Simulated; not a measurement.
Take the following structure.

```yaml
crystal:
  lattice:
    - [4.67919, 0.00000, 0.00000]
    - [-2.33959, 4.05230, 0.00000]
    - [0.00000, 0.00000, 13.46163]
  atoms:
    - { symbol: Cd, position: [0.33333, 0.66667, 0.10646] }
    - { symbol: Cd, position: [0.00000, 0.00000, 0.67408] }
    - { symbol: Cd, position: [0.66667, 0.33333, 0.39027] }
    - { symbol: Te, position: [0.33333, 0.66667, 0.74503] }
    - { symbol: Te, position: [0.00000, 0.00000, 0.46122] }
    - { symbol: Te, position: [0.66667, 0.33333, 0.17741] }
```

Question: What crystal do these data define?

Answer: Its composition is CdTe. Its lattice is primitive hexagonal, its space group P3m1 (No. 156). Cell content 3 Cd, 3 Te; Z = 3. Cd takes three kinds of site: 1b with three Te in a trigonal pyramidal arrangement at 2.87 Å; 1a with four Te in a tetrahedral arrangement at 2.87 Å; 1c with four Te in a tetrahedral arrangement at 2.87 Å. Te takes three kinds of site: 1b with three Cd in a trigonal pyramidal arrangement at 2.87 Å; 1a with four Cd in a tetrahedral arrangement at 2.87 Å; 1c with four Cd in a tetrahedral arrangement at 2.87 Å. The contacts within bonding distance build CdTe layers parallel to (001).

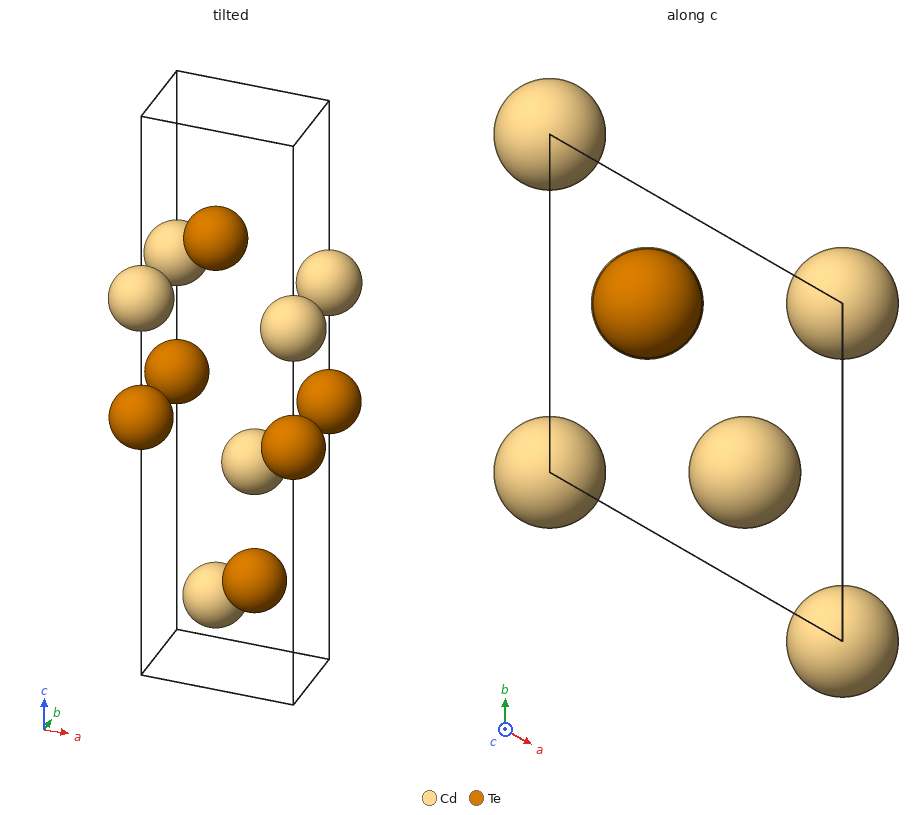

The structure above is drawn in spheres-only style and viewed slightly off an axis and along the c axis. The frame is the conventional unit cell; atoms at its boundary are shown with their periodic copies.

Provenance: a structure as deposited in the Crystallography Open Database. The crystal was then opened or pressed together across a cut. It was the input of a calculation with the program.

At this level of theory the run's own cell isn't at rest (forces up to 0.8 eV/Å), so its distances can differ from those at equilibrium, the more so the softer the solid.

The PBE single point behind this (6 atoms in its input) took 30 s of wall time on 2 threads of AMD EPYC 7R43 (Zen 3), with a peak memory of 0.72 GiB. Command: `dft run input.yaml --threads 2 --pin off --max-ram 5120MiB --backend cpu --events-out ev --progress --plain --runs-dir out`. The host was shared with other jobs. The program was a development build.
